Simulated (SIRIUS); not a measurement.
**BaS: 7 runs along one coordinate**

System: BaS (Fm-3m, 2 atoms in the cell).
Method: Kohn-Sham DFT of a periodic cell, PBEsol, dojo-sr-pbesol-0.4.1-standard, no spin polarisation (SIRIUS 7.10.0).

The 7 runs differ only in the geometry, by an even scaling of the cell at fixed fractional positions. The structure derives from an entry of the Crystallography Open Database.

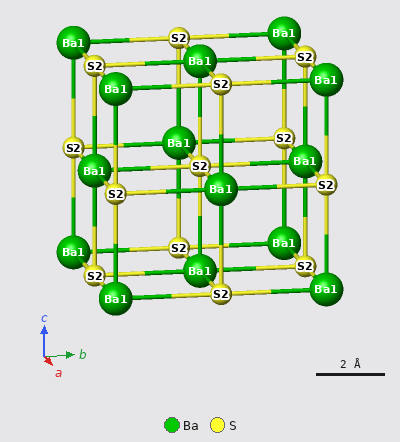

Figure 1. The structure of run 4 (ball-and-stick view of the cell 4 times as large as that of the calculation, set on its symmetry axes, seen slightly off an axis; atoms are numbered from 1 in the order of the input). An atom can appear more than once, as a periodic image.

### Input of run 4
```
{
  "control": {
    "processing_unit": "cpu",
    "verbosity": 2,
    "num_bands_to_print": 15,
    "print_forces": true,
    "print_stress": true
  },
  "parameters": {
    "electronic_structure_method": "pseudopotential",
    "xc_functionals": ["XC_GGA_X_PBE_SOL", "XC_GGA_C_PBE_SOL"],
    "gk_cutoff": 7.3,
    "pw_cutoff": 14.6,
    "ngridk": [7, 7, 7],
    "shiftk": [0, 0, 0],
    "smearing": "fermi_dirac",
    "smearing_width": 0.0018374661,
    "num_bands": 15,
    "num_mag_dims": 0,
    "num_dft_iter": 100,
    "energy_tol": 1e-08,
    "density_tol": 1e-06
  },
  "iterative_solver": {
    "type": "davidson",
    "min_tolerance": 1e-09,
    "tolerance_scale": [0.1, 0.25]
  },
  "mixer": {
    "type": "anderson",
    "beta": 0.7,
    "max_history": 8
  },
  "settings": {
    "tol_ne": 1e-10,
    "pseudo_grid_cutoff": 6.5
  },
  "unit_cell": {
    "lattice_vectors": [
      [0.0, 6.035312810524, 6.035312810524],
      [6.035312810524, 0.0, 6.035312810524],
      [6.035312810524, 6.035312810524, 0.0]
    ],
    "atom_coordinate_units": "lattice",
    "atom_types": ["Ba", "S"],
    "atom_files": {
      "Ba": "Ba.json",
      "S": "S.json"
    },
    "atoms": {
      "Ba": [
        [0.0, 0.0, 0.0]
      ],
      "S": [
        [0.5, 0.5, 0.5]
      ]
    }
  }
}
```

Command:
```bash
upf_to_json Ba.upf
upf_to_json S.upf
OMP_NUM_THREADS=1 sirius.scf --input=sirius.json --output=out.json --task=0
```

Run 5 has the same physical settings and fractional positions; its lattice vectors (Å) are:
```
   0.000000    3.214901    3.214901
   3.214901    0.000000    3.214901
   3.214901    3.214901    0.000000
```

### Results, with one run withheld

```csv
run,volume per atom (Å³),"free energy per atom, from the lowest run given (meV)",pressure (GPa),gap on the mesh (eV)
1,30.622,8.53,2.14,1.97
2,31.273,2.11,1.02,2.01
3,31.925,0.00,0.02,2.05
4,32.576,1.73,−0.87,2.08
5,33.228,?,?,?
6,33.879,15.14,−2.38,2.14
7,34.531,26.12,−3.02,2.17
```

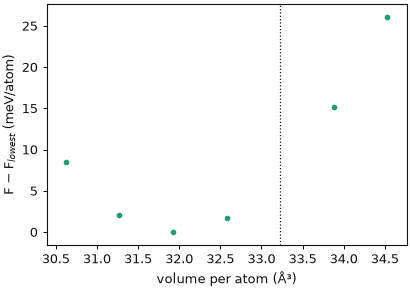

Figure 2. Free energy per atom of the runs given; the dotted line marks run 5.

What should run 5 give?

A cubic polynomial in V^(−2/3) (the Birch–Murnaghan form), fitted to the 6 runs given, misses them by under 0.01 meV per atom. With x = V^(−2/3) − 0.09836 Å⁻², it reads F = 0.97724 − 2024.7 x + 1.0412e+06 x² + 3.0671e+06 x³ (meV per atom). At run 5 it gives 6.91 meV per atom, and the run itself gives 6.90. The slope of the fit gives a pressure −dF/dV of −1.66 GPa there, and the run prints −1.67 GPa. The fit has its minimum at 31.944 Å³ per atom, where V d²F/dV² gives 46.2 GPa: the bulk modulus at this level, since symmetry fixes the shape and the positions. The gap on the mesh goes, without turning, from 1.97 eV in run 1 to 2.17 eV in run 7; run 5 has 2.11 eV. These are gaps of this functional on this mesh, which can miss the band edges; they aren't the measured gap.

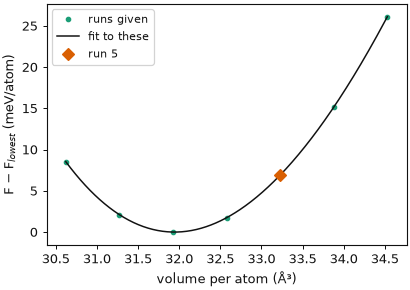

Figure 3. The fit and the withheld run.

### Some lines of the output (run 5)
```
[...]
[find] Total energy                   :     -39.26541792 (Ha),     -78.53083584 (Ry)
[find] Free energy (E-TS)             :     -39.26541792 (Ha),     -78.53083584 (Ry)
[find] band gap (eV)                  :       2.11378329
[find] Efermi                         :       0.24456521
[find] Total energy                   :     -39.26541793 (Ha),     -78.53083586 (Ry)
[find] Free energy (E-TS)             :     -39.26541793 (Ha),     -78.53083586 (Ry)
[find] band gap (eV)                  :       2.11387687
[find] Efermi                         :       0.24456626
[find] Total energy                   :     -39.26541793 (Ha),     -78.53083587 (Ry)
[find] Free energy (E-TS)             :     -39.26541793 (Ha),     -78.53083587 (Ry)
[find] band gap (eV)                  :       2.11374375
[find] Efermi                         :       0.24456576
[find] band gap (eV)                  :       2.11371379
[find] Efermi                         :       0.24456579
```

Time and hardware: 7 timed runs behind this (PBEsol single point; inputs of 2 atoms) needed 21 to 23 s of wall time each (median 22 s), on one thread of Arm Neoverse V2. The hosts were shared with other jobs.
